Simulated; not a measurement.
System: SiC, space group P6_3mc (No. 186).

Structure:
```xyz
8
Lattice="-3.0941 0.0000 0.0000 -1.5471 -2.6796 0.0000 0.0000 0.0000 10.1293" Properties=species:S:1:pos:R:3 pbc="T T T"
Si   -3.0941   -1.7864    0.9526
Si   -1.5471   -0.8932    6.0173
Si   -4.6412   -2.6796    8.5502
Si   -4.6412   -2.6796    3.4855
C    -3.0941   -1.7864    9.1773
C    -1.5471   -0.8932    4.1126
C     0.0000    0.0000    6.6514
C     0.0000    0.0000    1.5867
```

How it was computed, with an electronic-structure code: rigid opening of a crystal across a plane by lengthening cell vector c along the normal, one cut a cell, unrelaxed, by plane-wave density functional theory with PAW datasets, free energies less that of the undisturbed cell; scalar-relativistic. Level: PBE, no spin polarisation.

wave cutoff 420 eV; k mesh 10×10×3; occupations Gaussian; smearing width 0.05 eV; k shift (0, 0, 0) (mesh steps); start relaxed; height of the cut 0 (fraction of cell vector c).

What does the calculation give for the separation energy and traction against opening? The opening takes the values −0.30, −0.15, 0.00, 0.25, 0.50, 0.75, 1.00, 1.50, 2.00, 3.00, 4.50, 6.00 Å.

The energy levels off at about 8180 mJ/m², the work of separating the two rigid halves, or 4090 mJ/m² for each new face on average. The energy rises on both sides of the starting structure, which is therefore the lowest of these points. The separation energy is 2201.9 mJ/m² at opening −0.30 Å and 8177.3 mJ/m² at 6.00 Å; the lowest computed point is at opening 0.00 Å (0.0 mJ/m²). The traction goes from −185 GPa at opening −0.30 Å to 0 GPa at 6.00 Å, not monotonically, with a high of 52 GPa at 0.50 Å. The greatest sampled traction is 52.2 GPa.

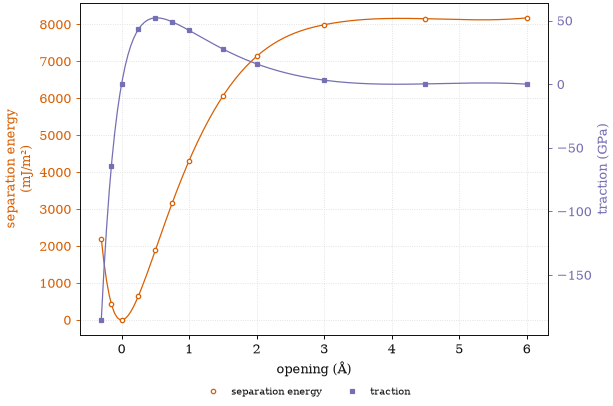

Limits of the calculation: gap closes along the scan on a mesh chosen for the insulator; odd k mesh can miss points on the zone edge.

Timing: 12 of the runs behind this (PBE single point; inputs of 8 atoms) took 2.7 to 11 s of wall time each (median 3.2 s), on 2 threads of Arm Neoverse V2. Launch command: `dft run input.yaml --threads 2 --pin off --max-ram 5120MiB --backend cpu --events-out ev --progress --plain --runs-dir out`. The hosts were shared, so the times are rough. The program was a development build.
